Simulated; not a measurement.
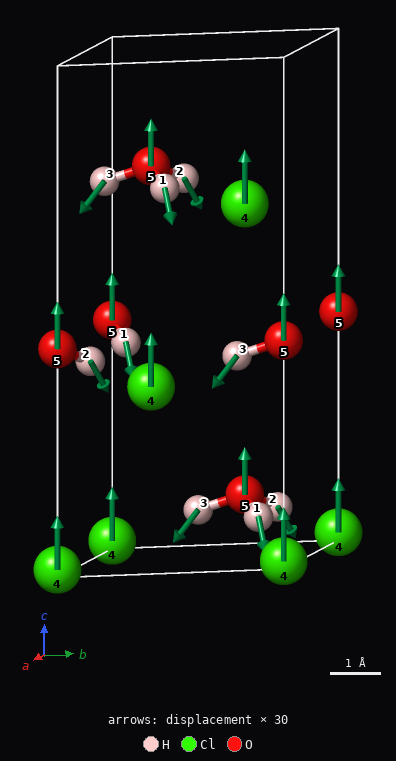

Crystalline H3ClO (set up in R3m) in its unrelaxed database cell. The green arrows show how the atoms are displaced (without the part that the change of the cell carries along), magnified 30 times. Besides, the cell is strained by +4.9 % along c and +3.4 % across it (volume +12.0 %). A ball-and-stick model of the conventional cell (3 times the calculation's cell), seen slightly off an axis. Lengths and directions refer to the drawn axes.

All numbers below come from DFT PBE, scalar-relativistic, plane waves, PAW. Set-up: plane-wave cutoff 420 eV; k-point mesh 6 × 6 × 6; occupations gaussian; smearing width 0.02 eV; no spin polarisation.

### How are the atoms displaced, and what does the calculation give?

Atoms are displaced by up to 0.04 Å (root mean square over those that move 0.03 Å) relative to the cell: Cl4 0.04 Å along +c, H2 0.03 Å along [−1 1 −1], O5 0.03 Å along +c. No relaxation follows. Some distances before and after: H–O 1.030 → 1.102 Å. The space group stays R3m (No. 160). Energy change: +48.0 meV per atom. The pressure goes from 0.1 to −5.7 GPa. The principal stresses (compression positive) are −2.2 GPa along c and −7.4 GPa across it. The largest force is 2.2 eV/Å, on O5, along −c. The forces mostly point back along the displacements (cosine −0.74).

Timing: of two timed runs behind this (PBE single point; inputs of 5 atoms), the shorter took 3.9 s of wall time and the longer 5.6 s, on one thread (processor not recorded). The program was a development build.
